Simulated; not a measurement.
## ZrCd23Te24: single-point calculation (part 1 of 2)

System: ZrCd23Te24 (defect cell, 48 atoms in the cell).
Method: DFT PBE, scalar-relativistic, plane waves, PAW, spin-polarised.

The structure derives from a Materials Project entry.

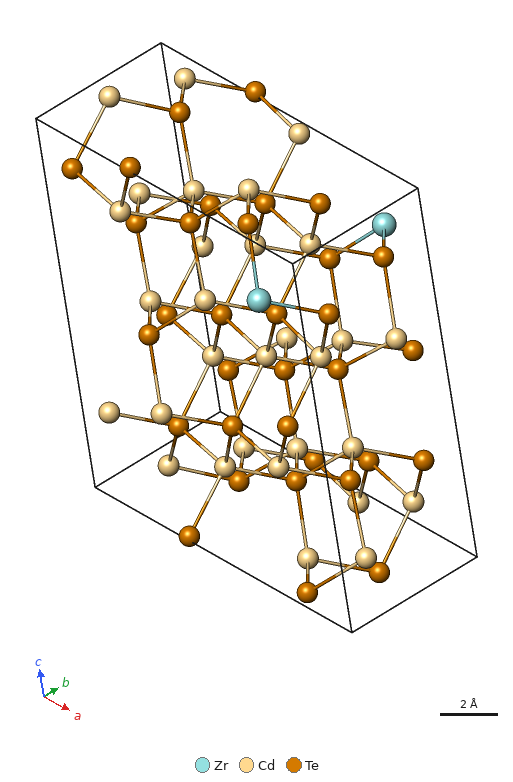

The input geometry (ball-and-stick view of the cell of the calculation, seen slightly off an axis). An atom can appear more than once, as a periodic image.

The input
```yaml
crystal:
  lattice:
    - [6.949901, -4.012527, 7.602432]
    - [-6.949901, 4.012527, 7.602432]
    - [-6.949901, -12.037581, -7.602431]
  atoms:
    - { symbol: Zr, position: [0.8296804818, 0.0015916381, 0.8334837579], spin: 0.2 }
    - { symbol: Cd, position: [0.3334540903, 0.497881752, 0.8333935641] }
    - { symbol: Cd, position: [0.4977882325, 0.173835136, 0.6679852878] }
    - { symbol: Cd, position: [0.0020457629, 0.6629862134, 0.6615582235] }
    - { symbol: Cd, position: [0.1679335199, 0.3346678588, 0.5016739285] }
    - { symbol: Cd, position: [0.6732517583, 0.8274165433, 0.4933445707] }
    - { symbol: Cd, position: [0.8373732524, 0.5001694083, 0.3348336863] }
    - { symbol: Cd, position: [0.3359708948, -0.0013157236, 0.3321315678] }
    - { symbol: Cd, position: [0.4998607679, 0.6664208994, 0.1651652156] }
    - { symbol: Cd, position: [0.0135321374, 0.1675006559, 0.1736569017] }
    - { symbol: Cd, position: [0.1739901145, 0.8348811917, 0.0052796583] }
    - { symbol: Cd, position: [0.663004474, 0.3394380151, -0.0012366417] }
    - { symbol: Cd, position: [0.2545226059, 0.0732769583, 0.83350761] }
    - { symbol: Cd, position: [0.7454486348, 0.5837159753, 0.8335311046] }
    - { symbol: Cd, position: [0.9104961605, 0.2484704722, 0.661557966] }
    - { symbol: Cd, position: [0.4136447468, 0.7462927568, 0.6666612866] }
    - { symbol: Cd, position: [0.5794842967, 0.4142765797, 0.4994455901] }
    - { symbol: Cd, position: [0.0848986191, 0.9201799057, 0.4979667052] }
    - { symbol: Cd, position: [0.249771377, 0.5870039209, 0.3342977903] }
    - { symbol: Cd, position: [0.7489008192, 0.086140436, 0.3327063474] }
    - { symbol: Cd, position: [0.9134930633, 0.7483277613, 0.1675116318] }
    - { symbol: Cd, position: [0.4205652835, 0.2556764354, 0.169057594] }
    - { symbol: Cd, position: [0.5804643092, 0.9128882596, 0.0001015375] }
    - { symbol: Cd, position: [0.082558575, 0.420422685, 0.0055065854] }
    - { symbol: Te, position: [0.0156095068, 0.1789415233, 0.8335525867], spin: 0.2 }
    - { symbol: Te, position: [0.5189288398, 0.68717894, 0.8333508981] }
    - { symbol: Te, position: [0.6879639632, 0.356002732, 0.6686797504] }
    - { symbol: Te, position: [0.1868008346, 0.8524844551, 0.6634704359] }
    - { symbol: Te, position: [0.3536715345, 0.5215763434, 0.5000858938] }
    - { symbol: Te, position: [0.8552877763, 0.0204488062, 0.498511532] }
    - { symbol: Te, position: [0.0211491934, 0.6880954406, 0.3341370342] }
    - { symbol: Te, position: [0.5204197512, 0.1873405503, 0.3328312855] }
    - { symbol: Te, position: [0.6870697827, 0.8550719721, 0.1667649928] }
    - { symbol: Te, position: [0.1903841577, 0.3553778972, 0.1685284105] }
    - { symbol: Te, position: [0.3569600178, 0.0225036784, 0.0035265063] }
    - { symbol: Te, position: [0.8528102075, 0.5207866967, -0.0016485937] }
    - { symbol: Te, position: [0.432689537, 0.2665657504, 0.8333467285] }
    - { symbol: Te, position: [0.9350770618, 0.7790508037, 0.8334338031], spin: 0.2 }
    - { symbol: Te, position: [0.1017468424, 0.4355738387, 0.6683043922] }
    - { symbol: Te, position: [0.6099587642, 0.9385327869, 0.6677986855], spin: 0.2 }
    - { symbol: Te, position: [0.7691562786, 0.5996343482, 0.5003252883] }
    - { symbol: Te, position: [0.2736619266, 0.1058893702, 0.4996070052] }
    - { symbol: Te, position: [0.4390628098, 0.7704338791, 0.3335651354] }
    - { symbol: Te, position: [0.9388023097, 0.270303633, 0.3332490428] }
    - { symbol: Te, position: [0.1023970263, 0.9327529825, 0.1665684778] }
    - { symbol: Te, position: [0.6076083924, 0.4396811436, 0.1672541397] }
    - { symbol: Te, position: [0.7756687457, 0.1042972303, -0.0009761512], spin: 0.2 }
    - { symbol: Te, position: [0.2669865254, 0.6007109177, -0.0013854515] }
magnetization:
  spin_polarized: true
basis:
  ecutwfc: 420
  fft_grid_basis: typed
kpoints:
  mp_grid: { grid: [1, 1, 1] }
hamiltonian:
  xc: pbe
  pseudopotentials: { kind: paw }
scf:
  occupations: { method: gaussian, width: 0.05 }
output:
  forces: true
  stress: false
  eigenvalues: true
  bader: true
  write_density: true
  volumetric_format: npy
  populations: true
```

Run on 8 threads of AMD EPYC (Zen 5), 32 GiB of memory available, shared host.

Launched with:
```bash
dft run input.yaml --threads 8 --pin off --max-ram 16384MiB --backend cpu --events-out ev --progress --plain --runs-dir out
```

Log
```
Engine: dft, x86_64-unknown-linux-gnu
Pseudopotentials: kind: paw
Pseudopotential: Zr, paw, valence charge 12, recommended cutoff 420 eV (normal), Zr.paw
Pseudopotential: Cd, paw, valence charge 20, recommended cutoff 420 eV (normal), Cd.paw
Pseudopotential: Te, paw, valence charge 16, recommended cutoff 420 eV (normal), Te.paw
Functional definition: PBE
  parameter kappa = 0.804
  parameter beta = 0.06672455060314922
  exchange = pbe_x(kappa = kappa, mu = beta*pi^2/3)
  correlation = pbe_c(beta = beta)
Crystal: 48 atoms, lattice volume = 1696.052 Å³
Basis set: ecut = 420 eV, 33185 PW (Γ), exchange–correlation on 150×150×216 points (8 copies of the dense FFT grid, shifted against one another)
Bands: 515, of which v1, the nominal top of the filled ones, is band 428 counted from 1 (427 counted from 0)
Symmetry: 1 space group operations
Space group: P1 (ITA 1), of the structure as read, at distance tolerance 1.2e-4 Å
Magnetic group: BNS 1.1 (UNI 1), of the structure as read, at distance tolerance 1.2e-4 Å
k-points: 1
Non-local potential: Zr, projectors of the file, l = 0: 3, l = 1: 2, l = 2: 2, l = 3: 2
Non-local potential: Cd, projectors of the file, l = 0: 3, l = 1: 2, l = 2: 2, l = 3: 1
Non-local potential: Te, projectors of the file, l = 0: 2, l = 1: 2, l = 2: 2, l = 3: 2
PAW form: soft (Blöchl's): semilocal exchange-correlation on the pseudo side does not see the compensation charge
PAW one-centre angular grid: Zr, 590 points (default); XC on 64 Gauss nodes
PAW one-centre angular grid: Cd, 590 points (default); XC on 64 Gauss nodes
PAW one-centre angular grid: Te, 590 points (default); XC on 64 Gauss nodes
Initial density: superposition of atomic densities (chi_scale 0.1, normalization cell, long waves kept (reshape's long-wave potential 0.19 eV rms))
Starting moments: Σ|m| = 1 μB on 5 of 48 sites
Initial wavefunctions: pseudopotential atomic-orbital guess
Functional: x = pbe(κ = 0.804, μ = 0.2195149727645171), c = pbe(β = 0.06672455060314922)
SCF iter   1: F=—  HF=-361582.687067 eV  |F-HF|=—  |Δ(HF+E_count)|=         —  Δρ=1.69e-2 (↑1.69e-2 ↓1.27e-2)  dr2=5.04e1  dr2_m=3.69e-1  M=2.000 μB ∫|m|=2.054 μB  β_m=0.30  ethr=3.10e-3  ⟨swp⟩=6.0  Hψ=3672  notcnv=0  defer=55
Mixer restart at iter 1: flushing history
preconditioner: auto → Resta (q_TF=auto, 2.434 Å⁻¹)  ε∞=4.3  [insulator: Δε(μ)=0.339 eV  Ē_g=10.262 eV  σ=0.050 eV  W_gap=1.00  n_scr=420 (ndim 8)  ℏωp=18.6 eV  f_vac=0.160  D(μ)=0.00/eV (n_scr^D=0)  ε∞_Penn≈4.3]
spin=Collinear: Resta preconditioning applied to the charge; magnetization (m = ρ↑ − ρ↓) channel mixes plain (no charge-response kernel on spin).
SCF iter   2: F=—  HF=-361578.210163 eV  |F-HF|=—  |Δ(HF+E_count)|=    4.48e0  Δρ=8.44e-3 (↑8.23e-3 ↓8.44e-3)  dr2=1.13e1  dr2_m=1.43e-2  M=0.965 μB ∫|m|=1.055 μB  β_m=0.43  ethr=3.10e-3  ⟨swp⟩=3.0  Hψ=1422  notcnv=0  defer=162
preconditioner: auto → none  [metal: Δε(μ)=0.022 eV  Ē_g=10.499 eV  σ=0.050 eV  W_gap=0.24  n_scr=420 (ndim 8)  ℏωp=18.6 eV  f_vac=0.165  D(μ)=42.51/eV (n_scr^D=288)]
SCF iter   3: F=—  HF=-361576.632634 eV  |F-HF|=—  |Δ(HF+E_count)|=    1.58e0  Δρ=5.66e-3 (↑5.66e-3 ↓3.99e-3)  dr2=6.84e0  dr2_m=4.95e-2  M=1.377 μB ∫|m|=1.492 μB  β_m=0.38  ethr=1.32e-3  ⟨swp⟩=3.0  Hψ=1423  notcnv=0  defer=162
SCF iter   4: F=—  HF=-361576.165736 eV  |F-HF|=—  |Δ(HF+E_count)|=   4.67e-1  Δρ=4.15e-3 (↑4.15e-3 ↓2.05e-3)  dr2=1.58e0  dr2_m=6.84e-2  M=0.000 μB ∫|m|=0.262 μB  β_m=0.36  ethr=7.99e-4  ⟨swp⟩=3.0  Hψ=1149  notcnv=0  defer=162
SCF iter   5: F=—  HF=-361576.201891 eV  |F-HF|=—  |Δ(HF+E_count)|=   3.62e-2  Δρ=3.00e-3 (↑3.00e-3 ↓1.01e-3)  dr2=5.27e-1  dr2_m=3.95e-2  M=0.000 μB ∫|m|=0.226 μB  β_m=0.33  ethr=1.85e-4  ⟨swp⟩=2.5  Hψ=1197  notcnv=0  defer=164
SCF iter   6: F=—  HF=-361576.265217 eV  |F-HF|=—  |Δ(HF+E_count)|=   6.33e-2  Δρ=1.86e-3 (↑1.86e-3 ↓7.65e-4)  dr2=9.99e-2  dr2_m=2.03e-2  M=0.000 μB ∫|m|=0.183 μB  β_m=0.43  ethr=6.16e-5  ⟨swp⟩=2.0  Hψ=1591  notcnv=0  defer=164
SCF iter   7: F=—  HF=-361576.302522 eV  |F-HF|=—  |Δ(HF+E_count)|=   3.73e-2  Δρ=7.14e-4 (↑7.14e-4 ↓4.51e-4)  dr2=2.57e-2  dr2_m=3.88e-3  M=0.000 μB ∫|m|=0.106 μB  β_m=0.40  ethr=1.17e-5  ⟨swp⟩=2.0  Hψ=1712  notcnv=0  defer=164
SCF iter   8: F=—  HF=-361576.301004 eV  |F-HF|=—  |Δ(HF+E_count)|=   1.52e-3  Δρ=2.64e-4 (↑2.64e-4 ↓2.37e-4)  dr2=1.75e-3  dr2_m=7.66e-4  M=0.000 μB ∫|m|=0.063 μB  β_m=0.43  ethr=3.00e-6  ⟨swp⟩=2.0  Hψ=1703  notcnv=0  defer=164
SCF iter   9: F=—  HF=-361576.301582 eV  |F-HF|=—  |Δ(HF+E_count)|=   5.78e-4  Δρ=1.11e-4 (↑1.05e-4 ↓1.11e-4)  dr2=2.73e-4  dr2_m=1.56e-4  M=0.000 μB ∫|m|=0.035 μB  β_m=0.44  ethr=2.04e-7  ⟨swp⟩=2.0  Hψ=1703  notcnv=0  defer=164
SCF iter  10: F=—  HF=-361576.301885 eV  |F-HF|=—  |Δ(HF+E_count)|=   3.03e-4  Δρ=5.31e-5 (↑4.16e-5 ↓5.31e-5)  dr2=1.42e-4  dr2_m=2.54e-5  M=0.000 μB ∫|m|=0.019 μB  β_m=0.42  ethr=3.19e-8  ⟨swp⟩=2.0  Hψ=1702  notcnv=0  defer=164
SCF iter  11: F=—  HF=-361576.301959 eV  |F-HF|=—  |Δ(HF+E_count)|=   7.44e-5  Δρ=2.92e-5 (↑2.65e-5 ↓2.92e-5)  dr2=3.34e-5  dr2_m=9.58e-6  M=0.000 μB ∫|m|=0.012 μB  β_m=0.40  ethr=1.66e-8  ⟨swp⟩=2.0  Hψ=1702  notcnv=0  defer=164
SCF iter  12: F=—  HF=-361576.301981 eV  |F-HF|=—  |Δ(HF+E_count)|=   2.19e-5  Δρ=1.65e-5 (↑1.22e-5 ↓1.65e-5)  dr2=7.45e-6  dr2_m=2.55e-6  M=0.000 μB ∫|m|=0.007 μB  β_m=0.41  ethr=3.91e-9  ⟨swp⟩=2.5  Hψ=1787  notcnv=0  defer=163
SCF iter  13: F=—  HF=-361576.301989 eV  |F-HF|=—  |Δ(HF+E_count)|=   8.23e-6  Δρ=7.12e-6 (↑6.51e-6 ↓7.12e-6)  dr2=9.02e-7  dr2_m=5.50e-7  M=0.000 μB ∫|m|=0.004 μB  β_m=0.44  ethr=8.70e-10  ⟨swp⟩=2.0  Hψ=1702  notcnv=0  defer=163
SCF iter  14: F=—  HF=-361576.301991 eV  |F-HF|=—  |Δ(HF+E_count)|=   1.24e-6  Δρ=3.78e-6 (↑3.78e-6 ↓2.91e-6)  dr2=6.08e-7  dr2_m=1.15e-7  M=0.000 μB ∫|m|=0.002 μB  β_m=0.46  ethr=1.05e-10  ⟨swp⟩=2.5  Hψ=1703  notcnv=0  defer=163
SCF iter  15: F=—  HF=-361576.301991 eV  |F-HF|=—  |Δ(HF+E_count)|=   3.96e-7  Δρ=1.97e-6 (↑1.97e-6 ↓1.90e-6)  dr2=4.55e-7  dr2_m=4.13e-8  M=0.000 μB ∫|m|=0.001 μB  β_m=0.39  ethr=7.10e-11  ⟨swp⟩=2.0  Hψ=1574  notcnv=0  defer=163
SCF iter  16: F=—  HF=-361576.301991 eV  |F-HF|=—  |Δ(HF+E_count)|=   4.71e-8  Δρ=1.59e-6 (↑1.26e-6 ↓1.59e-6)  dr2=1.73e-7  dr2_m=2.54e-8  M=0.000 μB ∫|m|=0.001 μB  β_m=0.33  ethr=5.32e-11  ⟨swp⟩=2.0  Hψ=1303  notcnv=0  defer=163
SCF iter  17: F=—  HF=-361576.301991 eV  |F-HF|=—  |Δ(HF+E_count)|=   3.14e-8  Δρ=7.29e-7 (↑7.29e-7 ↓7.09e-7)  dr2=1.67e-8  dr2_m=6.58e-9  M=0.000 μB ∫|m|=0.000 μB  β_m=0.35  ethr=2.02e-11  ⟨swp⟩=2.0  Hψ=1574  notcnv=0  defer=163
SCF iter  18: F=—  HF=-361576.301991 eV  |F-HF|=—  |Δ(HF+E_count)|=   2.86e-8  Δρ=5.00e-7 (↑5.00e-7 ↓3.40e-7)  dr2=1.79e-8  dr2_m=1.53e-9  M=0.000 μB ∫|m|=0.000 μB  β_m=0.40  ethr=1.95e-12  ⟨swp⟩=10.5  Hψ=5832  notcnv=0
SCF iter  19: F=-361576.301991 eV  HF=-361576.301991 eV  |F-HF|=1.16e-10  |Δ(HF+E_count)|=   1.86e-9  Δρ=1.97e-7 (↑1.71e-7 ↓1.97e-7)  dr2=1.22e-9  dr2_m=3.50e-10  M=0.000 μB ∫|m|=0.000 μB  ethr=1.95e-12  ⟨swp⟩=3.0  Hψ=2003  notcnv=0
SCF 1 converged in 19 iterations: F = -361576.301991 eV  dr2 = 1.22e-9
  greatest PAW one-centre occupation: 1.000 electrons in one spin orbital (limit 2), on the Cd atom at site 21 (counted from 0), in its partial waves of l = 0
```

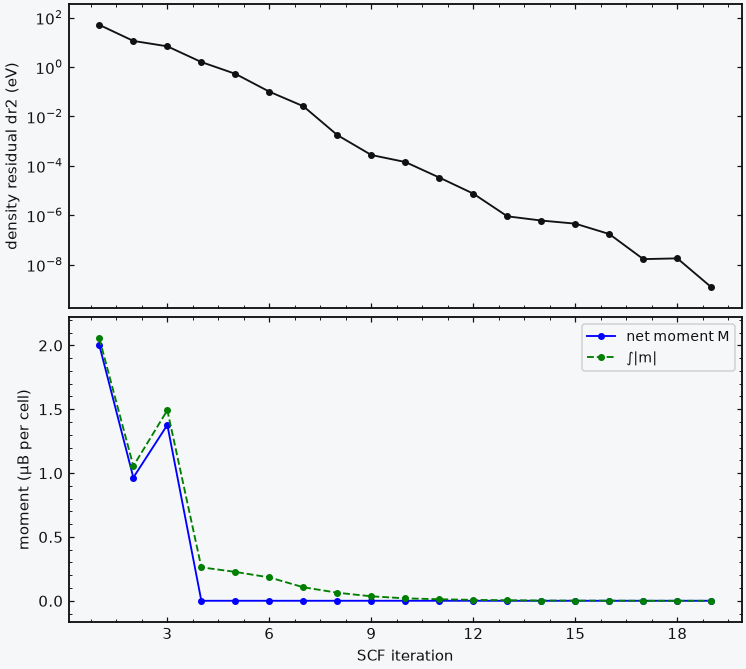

Convergence of the self-consistent field: density residual dr2 and magnetic moment against the SCF iteration. The residual falls almost steadily, with no more than small rises. The net moment goes from 2.0 to 0.0 μB per cell, and ∫|m| falls to zero.

```
iteration 19: the least curvature of the free energy that was read at this close is 0.584 (0.658 in the run's own bands): not negative
WARN: the starting moments were not kept: the SCF closed with an absolute magnetisation of 9.0e-5 μB, where they sum to 1 μB in size (5 sites). That is at most 0.1 of that sum. Measured as dr2_m measures the in/out step, that magnetisation stands 1.2e-10 eV from none, at or under the dr2_threshold of 1.0e-7 eV: it is no larger than a step whose dr2_m would equal this threshold. The system may hold no moment; this SCF shows only that its start led to no more than that. To try another start: raise the starting moments (crystal.atoms[].spin, magnetization.per_species, magnetization.initial_magnetization, or on a non-collinear deck that types none of these the spinor_matrix: blocks that start its atoms; where the total moment is fixed, keep their sum and leave initial_magnetization as it is; typed ones take the place of any that the run laid by itself, positive ones on a crystal's lanthanoids without a Hubbard term where scf.initial_density.shell_occupations: [] is typed) or, if the notice of its spin-set hold's release reads "site moments contracting" or "site moments show no strong build", lengthen the hold (scf.mixing.spin_hold: { on: { confirm: 4 } }). Each may lead to a state that holds a moment. A second SCF, from the converged charge density, with the starting moments and any scf.initial_density.shell_occupations laid on it anew, would have followed, and was not run: the deck does not ask for one (magnetization.retry_lost_moments is false, the default). To let it run, set magnetization.retry_lost_moments: true and run the deck again, where that key's refused combinations let it; where memory then withholds it, that run's warning says so.
SCF converged after 19 iterations
Magnetization: 0.0000 μB (428.0000 up, 428.0000 down)
Absolute magnetization: 0.0001 μB (∫|ρ↑−ρ↓|, with the PAW one-centre terms)
Spin contamination: 0.0000 ħ² per cell (⟨S²⟩ above its minimum at these occupations)
```

The run behind this (48 atoms in its input) took 73 s (wall time) on 8 threads of AMD EPYC 9R45 (Zen 5). The machine was shared with other jobs. The program was a development build.
